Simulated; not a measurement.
The structure in question:

```xyz
6
Lattice="4.9773 0.0000 0.0000 0.0000 4.9773 0.0000 0.0000 0.0000 2.9278" Properties=species:S:1:pos:R:3 pbc="T T T"
Nb    2.4887    2.4887    1.4639
Nb    0.0000    0.0000    0.0000
O     3.5430    3.5430    0.0000
O     3.9230    1.0544    1.4639
O     1.4343    1.4343    0.0000
O     1.0544    3.9230    1.4639
```

Q: Summarise the structure in words.

A: The solid is NbO$_{2}$. The structure has P4_2/mnm (No. 136) symmetry and a primitive tetragonal lattice. Prototype: rutile. One cell contains 2 Nb, 4 O, 6 atoms in all. Each Nb atom is coordinated by six O and two Nb (2.03 to 2.09 Å to O, 2.93 Å to Nb). O is linked to three Nb at 2.03 to 2.09 Å. The bonds build a three-dimensional framework.

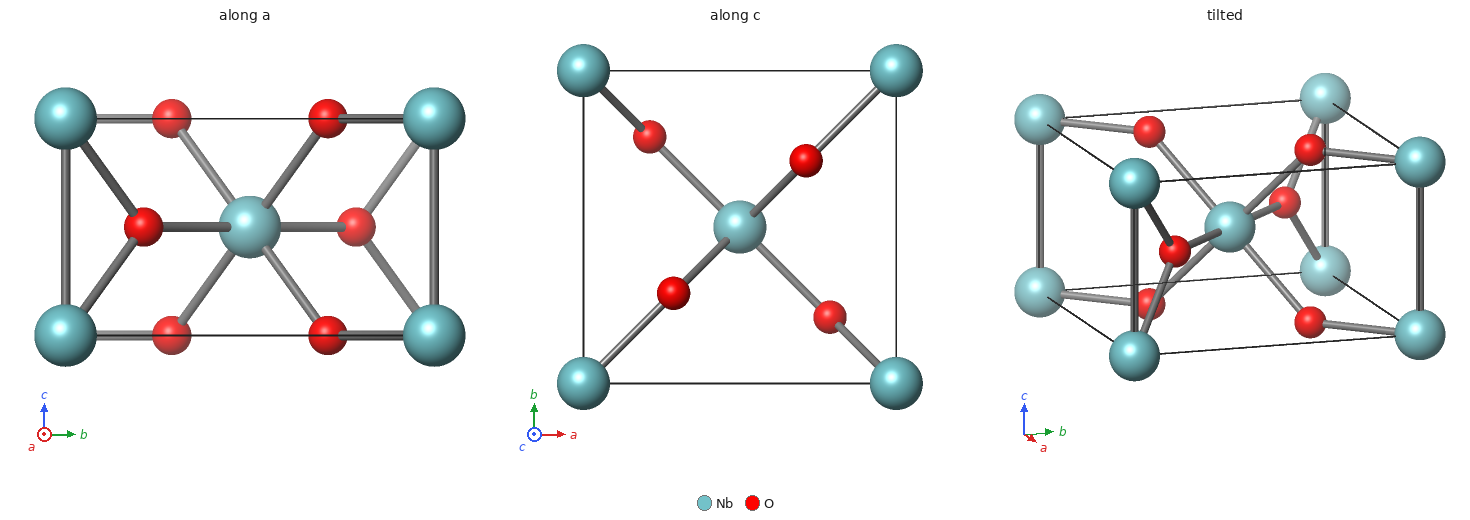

Ball-and-stick representation of a periodic structure, projected along the a axis, along the c axis and slightly off an axis. The parallelepiped is the conventional unit cell.

Its origin is a structure listed in the Materials Project. Earlier steps of the study may have refined or changed the cell and positions. A calculation with the program used it as input.

At this level of theory the cell isn't at rest (stretched, at -9 GPa), so its distances can differ from those at equilibrium, the more so the softer the solid.

Run time: the PBEsol single point behind this (6 atoms in its input) took 12 s of wall time on one thread of Arm Neoverse V1, with a peak memory of 0.38 GiB. Command: `dft run input.yaml --threads 1 --pin off --max-ram 2560MiB --backend cpu --events-out ev --progress --plain --runs-dir out`. The host was shared, and the program was a development build.
